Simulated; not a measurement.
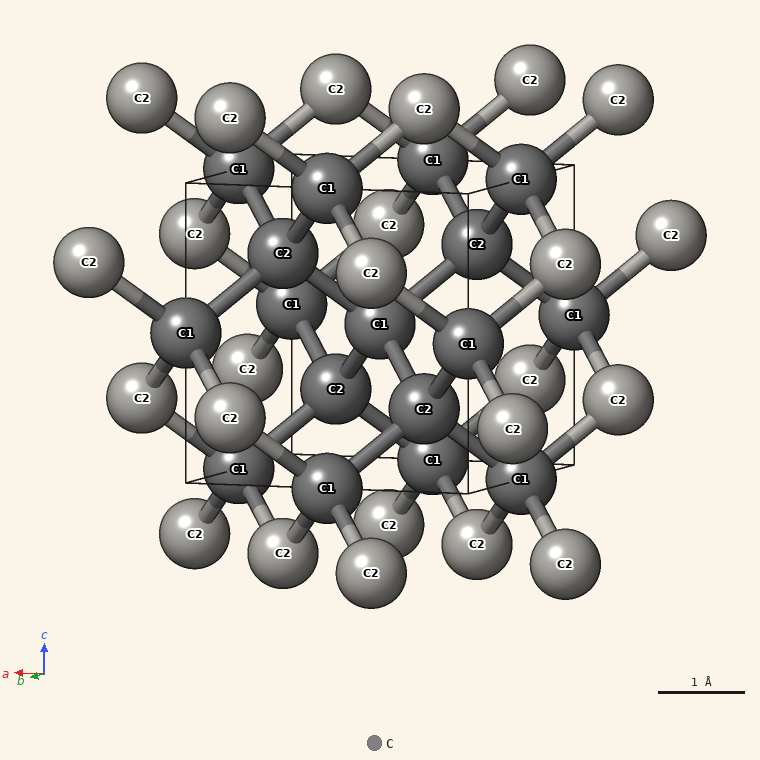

The structure as given in the input (ball-and-stick view of the cell 4 times as large as that of the calculation, set on its symmetry axes, seen at an oblique angle; neighbours outside the cell are drawn fainter; atoms are numbered from 1 in the order of the input). Near neighbours in the crystal (not all of them lie inside the picture): C has 4 C at 1.53 Å.

## C: a changed input and its effect

System: C (Fd-3m, 2 atoms in the cell).
Method of the first run: DFT PBEsol, scalar-relativistic, plane waves, PAW, no spin polarisation.

The structure derives from an entry of the Crystallography Open Database. Text and figures count atoms from 1; the logs count them from 0 in places.

## Input file, the first run
```yaml
crystal:
  lattice:
    - [0.0, 1.7649787203, 1.7649787203]
    - [1.7649787203, 0.0, 1.7649787203]
    - [1.7649787203, 1.7649787203, 0.0]
  atoms:
    - { symbol: C, position: [0.5, 0.5, 0.5] }
    - { symbol: C, position: [0.75, 0.75, 0.75] }
basis:
  ecutwfc: 420
kpoints:
  mp_grid: { grid: [12, 12, 12] }
hamiltonian:
  xc: pbesol
scf:
  occupations: { method: fixed }
output:
  forces: true
  stress: true
  eigenvalues: true
```

Launched with:
```bash
dft run input.yaml --threads 1 --pin off --max-ram 3072MiB --backend cpu --events-out ev --progress --plain --runs-dir out
```

Hardware: 1 thread of Intel Xeon (Sapphire Rapids), 32 GiB of memory available, shared host.

## Output, shortened to warnings, some set-up lines, iterations and results (the first run)
```
Basis set: ecut = 420 eV, 181 PW (Γ), exchange–correlation on 36×36×36 points (8 copies of the dense FFT grid, shifted against one another)
Symmetry: 48 space group operations
k-points: 72 of 1728
Initial density: superposition of atomic densities (neutral atoms: chi_scale 0, normalization atom), corrected by the library's trained network
[...]
SCF iter   1: F=—  HF=-493.330528 eV  |F-HF|=—  |Δ(HF+E_count)|=         —  Δρ=6.50e-3  dr2=3.64e-3  ethr=1.77e-3  ⟨swp⟩=3.9  Hψ=3390  notcnv=0  defer=116
SCF iter   2: F=—  HF=-493.329455 eV  |F-HF|=—  |Δ(HF+E_count)|=   1.07e-3  Δρ=2.35e-3  dr2=4.48e-4  ethr=4.54e-5  ⟨swp⟩=2.0  Hψ=1298  notcnv=0  defer=140
SCF iter   3: F=—  HF=-493.329363 eV  |F-HF|=—  |Δ(HF+E_count)|=   9.19e-5  Δρ=2.68e-4  dr2=2.64e-6  ethr=5.60e-6  ⟨swp⟩=3.0  Hψ=1011  notcnv=0  defer=141
SCF iter   4: F=—  HF=-493.329366 eV  |F-HF|=—  |Δ(HF+E_count)|=   2.82e-6  Δρ=2.42e-5  dr2=3.88e-8  ethr=3.30e-8  ⟨swp⟩=2.0  Hψ=824  notcnv=0
SCF iter   5: F=-493.329366 eV  HF=-493.329366 eV  |F-HF|=9.18e-11  |Δ(HF+E_count)|=   1.38e-8  Δρ=1.79e-6  dr2=9.28e-11  ethr=4.85e-10  ⟨swp⟩=2.4  Hψ=881  notcnv=0
SCF iter   6: F=-493.329366 eV  HF=-493.329366 eV  |F-HF|=5.68e-14  |Δ(HF+E_count)|=  9.65e-11  Δρ=3.63e-8  dr2=2.65e-14  ethr=1.16e-12  ⟨swp⟩=2.4  Hψ=2567  notcnv=0
SCF 1 converged in 6 iterations: F = -493.329366 eV  dr2 = 2.65e-14
SCF converged after 6 iterations
Free energy (F): -493.329366 eV
Harris-Foulkes:  -493.329366 eV  (|F-HF|=5.68e-14)
Internal energy: -493.329366 eV  (E = F + TS)
E sigma→0 (E₀):  -493.329366 eV
Fermi energy:    13.859946 eV
--- Per-component energies (eV) ---
  E_band       = 37.270902
  E_kinetic    = 186.102169
  E_local      = -119.399908  (includes V_loc(G=0)·N_el)
  E_nonlocal   = 53.774981
  E_hartree    = 25.885828
  E_xc         = -97.292790
  E_vxc        = -121.180622  (∫ρ·V_xc dr)
  E_paw        = -190.854702  (= ΣΔE_a)
  E_vpaw       = -13.797389  (= ΣTr[D̂ρ^β])
  E_aug_tail   = 0.000015  (compensation charges beyond the density's cutoff)
  E_ewald      = -351.587161
  E_core_change = 0.042201  (= ΣΔE_core)
  E_smearing   = -0.000000  (= −TS)
  E_closure    = -0.000000  (closes the sum)
  Σ components = -493.329366   (vs F -493.329366, Δ=0.00e0)
--- Forces (eV/Å), atoms counted from 1 ---
  atom   1  C     -0.00000000    -0.00000000     0.00000000
  atom   2  C      0.00000000     0.00000000     0.00000000
  max |Σ_I F_I| component: 2.08e-17 eV/Å
--- Stress (GPa, compression-positive) ---
        9.430987      -0.000000       0.000000
        0.000000       9.430987       0.000000
        0.000000      -0.000000       9.430987
  P = ⅓ Tr σ = 9.4310 GPa (94.310 kbar)
```

For the second run the input was changed thus:
```diff
-    - [0.0, 1.7649787203, 1.7649787203]
-    - [1.7649787203, 0.0, 1.7649787203]
-    - [1.7649787203, 1.7649787203, 0.0]
+    - [0.0, 1.776904614, 1.776904614]
+    - [1.776904614, 0.0, 1.776904614]
+    - [1.776904614, 1.776904614, 0.0]
+  n_extra_bands: 16
+  algorithm: direct_min
```

What does this change do to the results?

With the same functional and potentials, the second run lies 3.3 meV per atom lower. The gap on the mesh goes from 4.11 to 4.07 eV. The pressure goes from 9.43 to 0.00 GPa. The volume per atom goes from 5.50 to 5.61 Å³. The cell is scaled evenly with the atoms at fixed fractional positions, so −ΔP/Δ ln V estimates the bulk modulus midway between the two volumes: about 470 GPa. The plane waves at Γ go from 181 to 229.

## Output, shortened to warnings, some set-up lines, iterations and results (the second run)
```
Basis set: ecut = 420 eV, 229 PW (Γ), exchange–correlation on 36×36×36 points (8 copies of the dense FFT grid, shifted against one another)
Symmetry: 48 space group operations
k-points: 72 of 1728
Initial density: superposition of atomic densities (neutral atoms: chi_scale 0, normalization atom), corrected by the library's trained network
[...]
SCF iter   1: F=—  HF=-493.336809 eV  |F-HF|=—  |Δ(HF+E_count)|=         —  Δρ=5.57e-3  dr2=2.82e-3  ethr=1.77e-3  ⟨swp⟩=5.0  Hψ=6030  notcnv=0
SCF iter   2: F=—  HF=-493.336001 eV  |F-HF|=—  |Δ(HF+E_count)|=   8.08e-4  Δρ=4.26e-4  dr2=8.53e-6  ethr=1.08e-7  ⟨swp⟩=3.2  Hψ=7135  notcnv=0
SCF iter   3: F=-493.335999 eV  HF=-493.335999 eV  |F-HF|=1.97e-9  |Δ(HF+E_count)|=   2.25e-6  Δρ=1.30e-5  dr2=4.41e-9  ethr=1.07e-7  ⟨swp⟩=3.0  Hψ=3447  notcnv=0
SCF 1 converged in 3 iterations: F = -493.335999 eV  dr2 = 4.41e-9
  Residual-converged pass: ⟨swp⟩=3.0  Hψ=2304  notcnv=0  max |occ|·‖R‖ = 1.7e-6 eV (tolerance 6.7e-6 eV)  dr2=4.49e-9  dr2_onsite=1.79e-10  max |Δocc| = 0.0e0
SCF converged after 3 iterations
Stability not checked: this state was not tested for a lower state beside it, because a direct minimisation reached the state, and no test of it is asked (direct_minimisation; see scf.lower_state_search)
Free energy (F): -493.335999 eV
Harris-Foulkes:  -493.335999 eV  (|F-HF|=1.97e-9)
Internal energy: -493.335999 eV  (E = F + TS)
E sigma→0 (E₀):  -493.335999 eV
Fermi energy:    13.486910 eV
--- Per-component energies (eV) ---
  E_band       = 35.319632
  E_kinetic    = 184.674651
  E_local      = -120.850094  (includes V_loc(G=0)·N_el)
  E_nonlocal   = 53.510954
  E_hartree    = 26.158149
  E_xc         = -96.918697
  E_vxc        = -120.694084  (∫ρ·V_xc dr)
  E_paw        = -190.725735  (= ΣΔE_a)
  E_vpaw       = -13.638095  (= ΣTr[D̂ρ^β])
  E_aug_tail   = 0.000017  (compensation charges beyond the density's cutoff)
  E_ewald      = -349.227444
  E_core_change = 0.042201  (= ΣΔE_core)
  E_smearing   = -0.000000  (= −TS)
  E_closure    = 0.000000  (closes the sum)
  Σ components = -493.335999   (vs F -493.335999, Δ=0.00e0)
--- Forces (eV/Å), atoms counted from 1 ---
  atom   1  C      0.00000000     0.00000000    -0.00000000
  atom   2  C     -0.00000000     0.00000000     0.00000000
  max |Σ_I F_I| component: 5.44e-17 eV/Å
--- Stress (GPa, compression-positive) ---
       -0.001565       0.000000      -0.000000
        0.000000      -0.001565       0.000000
        0.000000      -0.000000      -0.001565
  P = ⅓ Tr σ = -0.0016 GPa (-0.016 kbar)
```

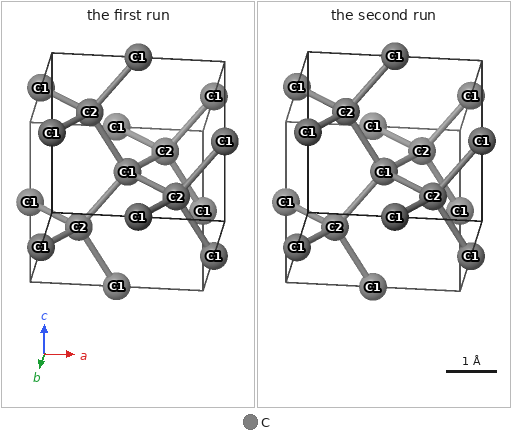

The two input geometries at one scale (ball-and-stick view of the cell 4 times as large as that of the calculation, set on its symmetry axes, seen at an oblique angle). No atom moves by more than 0.005 Å relative to the cell. The volume changes by +2.0 %, with a = b = c 3.530 → 3.554 Å (+0.7 %). Among the contacts that change: C1–C2 1.529 → 1.539 Å.

## The two runs side by side

| quantity | the first run | the second run |
| --- | --- | --- |
| outcome | converged | converged |
| free energy per atom (eV) | −246.6647 | −246.6680 |
| gap on the mesh (eV) | 4.11 | 4.07 |
| pressure (GPa) | 9.43 | 0.00 |
| volume per atom (Å³) | 5.50 | 5.61 |
| largest force (eV/Å) | 0.000 | 0.000 |
| SCF iterations | 6 | – |
| irreducible k-points | 72 | 72 |
| plane waves at Γ | 181 | 229 |
| wall time (shared host) | 0.54 s | 1.1 s |

For the first run: The cell is under a pressure of 9.4 GPa at this level, so it is not at its volume of zero pressure.
